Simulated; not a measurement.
```
W S
1.0
     3.14761   -5.45181    0.00000
    -3.14761   -5.45181    0.00000
     0.00000   -3.63454   -6.37046
W S
4 8
Direct
  0.49933 0.49933 0.00201
  0.99933 0.49933 0.00201
  0.49933 0.99933 0.00201
  0.99933 0.99933 0.00201
  0.24796 0.24796 0.75611
  0.74796 0.24796 0.75611
  0.24796 0.74796 0.75611
  0.74796 0.74796 0.75611
  0.08401 0.08401 0.24797
  0.58401 0.08401 0.24797
  0.08401 0.58401 0.24797
  0.58401 0.58401 0.24797
```

Space group R3m.

These are results of an electronic-structure code, DFT PBEsol, scalar-relativistic, plane waves, PAW, not measurements.

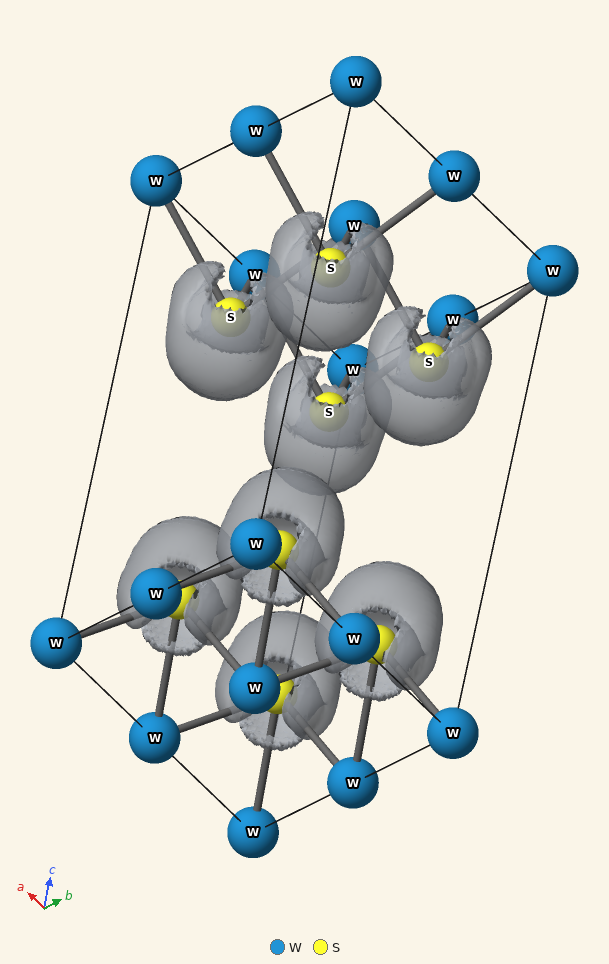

WS$_{2}$. Isosurface of the ELF at 0.8 (grey), seen at an oblique angle. Only the valence region is drawn (cores and ρ < 0.01 e/Å³ removed). Sticks mark near contacts.

Question: Where are the electrons localised?

Answer: The ELF exceeds this value in eight regions wrapped around S (the valence shell of each), counted in one cell of 12 atoms. Regions shared between cells count once. Along the contacts the grid gives the following. W–S (2.40 Å): the ELF peaks at about 0.85 in the valence shell of S, 0.8 Å from its nucleus, and is about 0.50 at the midpoint.

Question: Metal or insulator at this level of theory?

Answer: It is gapped, with a Kohn–Sham gap of 1.1 eV on the k-point mesh, an upper bound to the gap of this method.

Time and hardware: the PBEsol single point behind this (12 atoms in its input) took 17 s (wall time) on 2 threads of Intel Xeon 6975P-C (Granite Rapids), with a peak memory of 0.68 GiB. The command was `dft run input.yaml --threads 2 --pin off --max-ram 5120MiB --backend cpu --events-out ev --progress --plain --runs-dir out`. The host was shared with other jobs. The program was a development build.
